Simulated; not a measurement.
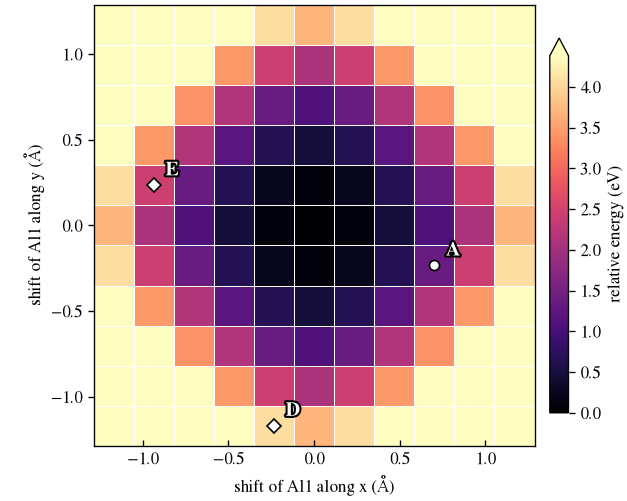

Al (Im-3m, No. 229; 8 atoms in the cell). One atom moved over a plane, all else fixed (x, y and z along the cube axes). The first coordinate is: shift of Al1 along x; the second: shift of Al1 along y. Nothing is relaxed (all other atoms fixed). The grid has 11 × 11 points; 21 points were computed and 100 follow by symmetry. Energies are in eV per cell, from the lowest grid point. The calculation used an electronic-structure code, DFT PBEsol, scalar-relativistic, plane waves, PAW. Settings: cutoff 420 eV, k-mesh 10×10×10, gaussian smearing 0.15 eV, no spin polarisation.

The picture shows one coloured cell a grid point, one colour for all values above the top of the scale, lettered points.

> What kind of point is each of A, E: minimum, saddle, maximum or slope?

A: on a slope; E: on a slope. (In these two coordinates alone; a stationary point may lie a little off the grid point.)

> Rank the lettered points by energy, lowest first.

A (1.4 eV), E (2.4 eV), D (4.1 eV).

PAW datasets: the set soft_1.

Run time: the run behind this (8 atoms in its input) took 71 s (wall time) on 4 threads of AMD EPYC 9R45 (Zen 5). The command was `dft run input.yaml --threads 4 --pin off --max-ram 8192MiB --backend cpu --events-out ev --progress --plain --runs-dir out`. The host was shared with other jobs. The program was a development build.
